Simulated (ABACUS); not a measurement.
## Te: single-point calculation at one volume of an equation of state (part 2 of 2)

Te (P3₁21, 3 atoms in the cell); Kohn-Sham DFT of a periodic cell, PBE, PseudoDojo NC SR 0.4.1 PBE standard, no spin polarisation (ABACUS 3.10.1); cutoff 1360.57 eV, 7×7×5 k-mesh, fermi-dirac of 0.05 eV. The structure derives from an entry of the Crystallography Open Database. It belongs to a series of runs on one base structure; here: volume scaled by 1.04. The settings are looser than a standard set-up, so the numbers are not reference values.

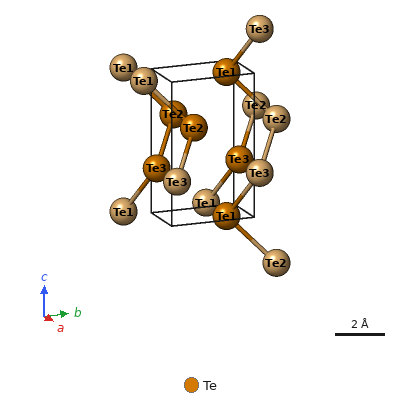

Fig. 1: The input geometry (ball-and-stick view of the cell of the calculation, seen slightly off an axis; neighbours outside the cell are drawn fainter; atoms are numbered from 1 in the order of the input).

### What the program printed, continued
```
----------------------------------------------------------

 LCAO ALGORITHM --------------- ION=   1  ELEC=   5--------------------------------

 Density error is 2.15107522779e-05
----------------------------------------------------------
     Energy           Rydberg                 eV
----------------------------------------------------------
 E_KohnSham     -629.0078381865      -8558.0906859980
 E_Harris       -629.0073529930      -8558.0840846015
 E_Fermi        0.6575350905         8.9462238662
----------------------------------------------------------

 LCAO ALGORITHM --------------- ION=   1  ELEC=   6--------------------------------

 Density error is 2.64859207757e-06
----------------------------------------------------------
     Energy           Rydberg                 eV
----------------------------------------------------------
 E_KohnSham     -629.0078381873      -8558.0906860097
 E_Harris       -629.0077117475      -8558.0889657075
 E_Fermi        0.6575373505         8.9462546141
----------------------------------------------------------

 LCAO ALGORITHM --------------- ION=   1  ELEC=   7--------------------------------

 Density error is 1.76983015582e-07
----------------------------------------------------------
     Energy           Rydberg                 eV
----------------------------------------------------------
 E_KohnSham     -629.0078381873      -8558.0906860099
 E_Harris       -629.0078233783      -8558.0904845223
 E_Fermi        0.6575388962         8.9462756445
----------------------------------------------------------

 LCAO ALGORITHM --------------- ION=   1  ELEC=   8--------------------------------

 Density error is 1.98926862234e-08
----------------------------------------------------------
     Energy           Rydberg                 eV
----------------------------------------------------------
 E_KohnSham     -629.0078381873      -8558.0906860097
 E_KS(sigma->0) -629.0078348143      -8558.0906401175
 E_Harris       -629.0078369095      -8558.0906686244
 E_band         -58.6714467739       -798.2659860281
 E_one_elec     -297.6381245042      -4049.5744352904
 E_Hartree      164.6438511641       2240.0945164959
 E_xc           -147.7809805221      -2010.6633911275
 E_Ewald        -348.2325775791      -4737.9472843033
 E_entropy(-TS) -0.0000067460        -0.0000917844
 E_descf        0.0000000000         0.0000000000
 E_exx          0.0000000000         0.0000000000
 E_Fermi        0.6575390414         8.9462776209
----------------------------------------------------------

 charge density convergence is achieved
 final etot is -8558.090686 eV
 EFERMI = 8.9462776209 eV

 STATE ENERGY(eV) AND OCCUPATIONS    NSPIN == 1
 1/32 kpoint (Cartesian) = 0.0000 0.0000 0.0000 (3043 pws)
       1       -28.6942     0.00816327
       2       -28.6942     0.00816327
       3       -28.6436     0.00816327
       4       -28.6408     0.00816327
       5       -28.6408     0.00816327
       6       -28.5880     0.00816327
       7       -28.4017     0.00816327
       8       -28.3984     0.00816327
       9       -28.3984     0.00816327
      10       -28.3340     0.00816327
      11       -28.3336     0.00816327
      12       -28.3336     0.00816327
      13       -28.2913     0.00816327
      14       -28.2702     0.00816327
      15       -28.2702     0.00816327
      16       -4.88245     0.00816327
      17       -1.71235     0.00816327
      18       -1.71235     0.00816327
      19        5.68555     0.00816327
      20        5.89363     0.00816327
      21        5.89363     0.00816327
      22        7.17116     0.00816327
      23        7.17116     0.00816327
      24        7.95234     0.00816327
      25        9.60316    1.60801e-08
      26        9.60316    1.60801e-08
      27        10.3437    5.93758e-15

 2/32 kpoint (Cartesian) = -0.031657 0.018277 0.0000 (3052 pws)
       1       -28.6940      0.0489796
       2       -28.6937      0.0489796
       3       -28.6438      0.0489796
       4       -28.6407      0.0489796
       5       -28.6404      0.0489796
       6       -28.5882      0.0489796
       7       -28.4024      0.0489796
       8       -28.3983      0.0489796
       9       -28.3979      0.0489796
      10       -28.3351      0.0489796
      11       -28.3337      0.0489796
      12       -28.3323      0.0489796
      13       -28.2943      0.0489796
      14       -28.2700      0.0489796
      15       -28.2679      0.0489796
      16       -4.75623      0.0489796
      17       -1.75295      0.0489796
      18       -1.67381      0.0489796
      19        4.83224      0.0489796
      20        5.35196      0.0489796
      21        5.70160      0.0489796
      22        7.46992      0.0489796
      23        7.79072      0.0489796
      24        8.12169      0.0489796
      25        9.40246    5.34130e-06
      26        9.59041    1.24490e-07
      27        10.2615    1.84471e-13

 3/32 kpoint (Cartesian) = -0.063315 0.036555 0.0000 (3046 pws)
       1       -28.6935      0.0489796
       2       -28.6926      0.0489796
       3       -28.6440      0.0489796
       4       -28.6407      0.0489796
       5       -28.6398      0.0489796
       6       -28.5886      0.0489796
       7       -28.4035      0.0489796
       8       -28.3979      0.0489796
       9       -28.3970      0.0489796
      10       -28.3359      0.0489796
      11       -28.3341      0.0489796
      12       -28.3310      0.0489796
      13       -28.2995      0.0489796
      14       -28.2696      0.0489796
      15       -28.2641      0.0489796
      16       -4.41087      0.0489796
      17       -1.94716      0.0489796
      18       -1.57630      0.0489796
      19        4.04806      0.0489796
      20        4.69292      0.0489796
      21        5.28396      0.0489796
      22        6.90947      0.0489796
      23        7.83825      0.0489796
      24        7.96154      0.0489796
      25        9.62864    5.79525e-08
      26        9.85053    6.85175e-10
      27        10.9014    5.10135e-19

 4/32 kpoint (Cartesian) = -0.094972 0.054832 0.0000 (3037 pws)
       1       -28.6931      0.0489796
       2       -28.6917      0.0489796
       3       -28.6442      0.0489796
       4       -28.6406      0.0489796
       5       -28.6394      0.0489796
       6       -28.5890      0.0489796
       7       -28.4042      0.0489796
       8       -28.3975      0.0489796
       9       -28.3965      0.0489796
      10       -28.3363      0.0489796
      11       -28.3344      0.0489796
      12       -28.3302      0.0489796
      13       -28.3029      0.0489796
      14       -28.2692      0.0489796
      15       -28.2618      0.0489796
      16       -4.01581      0.0489796
      17       -2.27074      0.0489796
      18       -1.48699      0.0489796
      19        3.88624      0.0489796
      20        4.34185      0.0489796
      21        5.11087      0.0489796
      22        5.64686      0.0489796
      23        7.86539      0.0489796
      24        7.95608      0.0489796
      25        9.71620    1.00583e-08
      26        9.81010    1.53800e-09
      27        11.9499    3.99296e-28

 5/32 kpoint (Cartesian) = -0.031657 0.054832 0.0000 (3034 pws)
       1       -28.6936      0.0489796
       2       -28.6930      0.0489796
       3       -28.6440      0.0489796
       4       -28.6407      0.0489796
       5       -28.6400      0.0489796
       6       -28.5885      0.0489796
       7       -28.4032      0.0489796
       8       -28.3979      0.0489796
       9       -28.3973      0.0489796
      10       -28.3357      0.0489796
      11       -28.3340      0.0489796
      12       -28.3313      0.0489796
      13       -28.2982      0.0489796
      14       -28.2695      0.0489796
      15       -28.2652      0.0489796
      16       -4.51865      0.0489796
      17       -1.83764      0.0489796
      18       -1.64403      0.0489796
      19        4.29987      0.0489796
      20        4.56294      0.0489796
      21        5.76522      0.0489796
      22        7.05911      0.0489796
      23        7.71664      0.0489796
      24        7.77852      0.0489796
      25        9.82047    1.24983e-09
      26        10.0044    3.15623e-11
      27        10.4931    1.79723e-15

 6/32 kpoint (Cartesian) = -0.063315 0.073109 0.0000 (3036 pws)
       1       -28.6931      0.0979592
       2       -28.6921      0.0979592
       3       -28.6442      0.0979592
       4       -28.6405      0.0979592
       5       -28.6396      0.0979592
       6       -28.5889      0.0979592
       7       -28.4040      0.0979592
       8       -28.3975      0.0979592
       9       -28.3967      0.0979592
      10       -28.3361      0.0979592
      11       -28.3345      0.0979592
      12       -28.3303      0.0979592
      13       -28.3023      0.0979592
      14       -28.2685      0.0979592
      15       -28.2630      0.0979592
      16       -4.12895      0.0979592
      17       -2.07002      0.0979592
      18       -1.62046      0.0979592
      19        3.98285      0.0979592
      20        4.25832      0.0979592
      21        5.40583      0.0979592
      22        6.30428      0.0979592
      23        7.03534      0.0979592
      24        7.33852      0.0979592
      25        10.3472    6.65271e-14
      26        10.5487    1.18267e-15
      27        11.3985    4.91318e-23

[... levels at 26 further k points ...]

 correction force for each atom along direction 1 is 0.00123058
 correction force for each atom along direction 2 is 0.00419153
 correction force for each atom along direction 3 is 0.000338979
------------------------------------------------------------------------------------------
 TOTAL-FORCE (eV/Angstrom)
------------------------------------------------------------------------------------------
                       Te1        -0.6238232321        -1.0804935330         0.0000000000
                       Te2        -0.6238232321         1.0804935330         0.0000000000
                       Te3         1.2476464643         0.0000000000         0.0000000000
------------------------------------------------------------------------------------------

----------------------------------------------------------------
 TOTAL-STRESS (KBAR)
----------------------------------------------------------------
        55.1405010998        -0.0000000000         0.0000000000
         0.0000000000        55.1405010994        -0.0000000000
         0.0000000000         0.0000000000        84.4807182444
----------------------------------------------------------------
 TOTAL-PRESSURE: 64.920573 KBAR

 --------------------------------------------
 !FINAL_ETOT_IS -8558.0906860096765740 eV
 --------------------------------------------
```

### File mulliken.txt
```
 0
CALCULATE THE MULLIkEN ANALYSIS FOR EACH ATOM
 Total charge:	48
Decomposed Mulliken populations
0                             Zeta of Te              Spin 1
s                                      0              1.9759
SUM OVER M+Zeta                                       1.9759

pz                                     0              1.2180
px                                     0              1.4804
py                                     0              1.3640
SUM OVER M                                            4.0624
SUM OVER M+Zeta                                       4.0624

dz^2                                   0              2.0000
dxz                                    0              2.0000
dyz                                    0              2.0001
dx^2-y^2                               0              2.0000
dxy                                    0              2.0000
SUM OVER M                                           10.0000
SUM OVER M+Zeta                                      10.0000

SUM OVER M+Zeta+L                                    16.0384

Total Charge on atom:                 Te             16.0384


1                             Zeta of Te              Spin 1
s                                      0              1.9820
SUM OVER M+Zeta                                       1.9820

pz                                     0              1.2295
px                                     0              1.5252
py                                     0              1.2344
SUM OVER M                                            3.9891
SUM OVER M+Zeta                                       3.9891

dz^2                                   0              2.0000
dxz                                    0              2.0000
dyz                                    0              2.0001
dx^2-y^2                               0              2.0000
dxy                                    0              2.0000
SUM OVER M                                           10.0000
SUM OVER M+Zeta                                      10.0000

SUM OVER M+Zeta+L                                    15.9711

Total Charge on atom:                 Te             15.9711


2                             Zeta of Te              Spin 1
s                                      0              1.9815
SUM OVER M+Zeta                                       1.9815

pz                                     0              1.2316
px                                     0              1.1981
py                                     0              1.5793
SUM OVER M                                            4.0091
SUM OVER M+Zeta                                       4.0091

dz^2                                   0              2.0000
dxz                                    0              2.0001
dyz                                    0              2.0000
dx^2-y^2                               0              2.0000
dxy                                    0              2.0000
SUM OVER M                                           10.0000
SUM OVER M+Zeta                                      10.0000

SUM OVER M+Zeta+L                                    15.9906

Total Charge on atom:                 Te             15.9906
```

This output came from the following input.

### The input
```
INPUT_PARAMETERS
suffix              Te
calculation         scf
basis_type          lcao
pseudo_dir          ./
orbital_dir         ./
symmetry            1
dft_functional      pbe
ecutwfc             100
pseudo_rcut         10
nspin               1
nbands              27
ks_solver           genelpa
smearing_method     fd
smearing_sigma      0.00367493
scf_thr             1e-07
scf_nmax            100
mixing_type         broyden
mixing_beta         0.7
cal_force           1
cal_stress          1
out_mul             1
```

### File STRU
```
ATOMIC_SPECIES
Te 127.6000 Te.upf

NUMERICAL_ORBITAL
Te_confined-atom_8au_1s1p1d.orb

LATTICE_CONSTANT
1.8897261246

LATTICE_VECTORS
4.5126119846 0.0000000000 0.0000000000
-2.2563059923 3.9080366161 0.0000000000
0.0000000000 0.0000000000 6.0019563082

ATOMIC_POSITIONS
Direct

Te
0.0
3
0.7310000000 0.7310000000 0.0000000000 1 1 1
0.0000000000 0.2690000000 0.6666666667 1 1 1
0.2690000000 0.0000000000 0.3333333333 1 1 1
```

### File KPT
```
K_POINTS
0
Gamma
7 7 5 0 0 0
```

Launched with:
```bash
OMP_NUM_THREADS=1 mpirun -np 4 abacus > log
```

### Summary

```json
{"quantity": "outcome", "value": "converged"}
{"quantity": "space group (tolerance 0.01 Å)", "value": "P3₁21 (152)"}
{"quantity": "electrons treated", "value": "48"}
{"quantity": "free energy", "value": "−8558.0907 eV"}
{"quantity": "Fermi energy", "value": "8.946 eV"}
{"quantity": "gap on the k-point mesh", "value": "0.72 eV"}
{"quantity": "pressure", "value": "6.49 GPa"}
{"quantity": "largest force (length of the vector)", "value": "1.248 eV/Å"}
{"quantity": "hardware", "value": "4 threads of INTEL XEON PLATINUM @ 2.10GHz (Emerald Rapids), 24 GiB of memory available, shared host"}
```

### Notes

Settings noted for this run: volume scaled by 1.04. The settings depart from the standard set-up of this series, which can bear on the numbers. Points of doubt noted for this run: home made orbitals.
